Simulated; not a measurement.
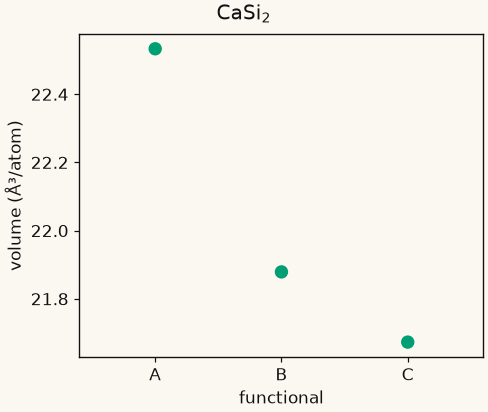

Plotted: volume by functional for CaSi₂, space group R-3m (No. 166). The labels are replaced by letters. In alphabetical order the cases are: PBE; PBE+D3(BJ); PBEsol.

The cell holds 3 atoms.

Method: volume and cell lengths of one structure relaxed by several density functionals; plane waves with PAW datasets, Γ-centred k mesh. All runs: no spin polarisation.

```csv
setting,value
occupations,Gaussian
smearing width,0.1 eV
```

The space group named is that of the starting cell.

> Which letter stands for which functional?

A: PBE (22.5 Å³/atom); B: PBEsol (21.9 Å³/atom); C: PBE+D3(BJ) (21.7 Å³/atom).

Timing: 3 of the runs behind this (inputs of 3 atoms) took 39 to 45 s of wall time each, on one thread of Arm Neoverse V1 or Arm Neoverse V2. The hosts were shared, and the program was a development build.
